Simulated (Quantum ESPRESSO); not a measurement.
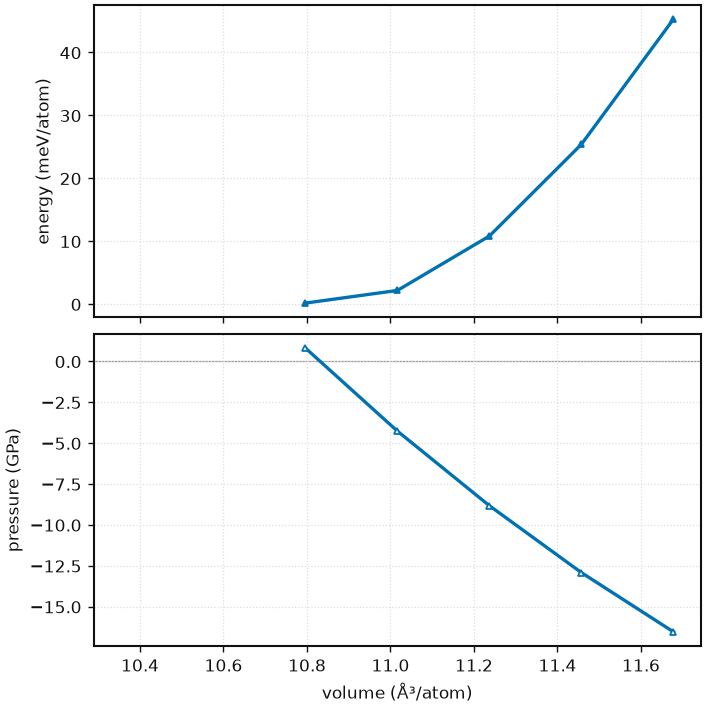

Plotted: energy and pressure against volume for CuWO₄, space group P-1 (No. 2).

Cell as given: a = 4.696 Å, b = 4.874 Å, c = 5.829 Å, α = 88.37°, β = 82.79°, γ = 87.56°; 12 atoms.

Method: plane-wave DFT, no spin polarisation; energies at scaled volumes of the given cell, shape and fractions fixed, counted from the fit's minimum, third-order Birch-Murnaghan fit (Quantum ESPRESSO 7.5). Level: LDA.

k mesh 3×3×3; occupations Fermi–Dirac; smearing width 0.05 eV; potentials GBRV 1.5 LDA; wave cutoff 761.9 eV; density cutoff 6095 eV.

The points at volume 10.36 Å³/atom and 10.58 Å³/atom are left out of the plot. What values does the calculation give there?

| volume (Å³/atom) | energy (meV/atom) | pressure (GPa) |
| --- | --- | --- |
| 10.36 | 19.33 | 12.90 |
| 10.58 | 5.60 | 6.51 |

Keep in mind: coarse k mesh; shape and atomic fractions are frozen while scaling, which makes layered, chain and framework solids too stiff.

The LDA equation of state behind this (12 atoms in its input) needed 20 min (wall time) on 2 MPI ranks of Intel Xeon Platinum 8375C (Ice Lake). The command was `OMP_NUM_THREADS=1 mpirun -n 2 pw.x -nk 2 -in pw.in > pw.out`. The host was shared, so the time is rough.
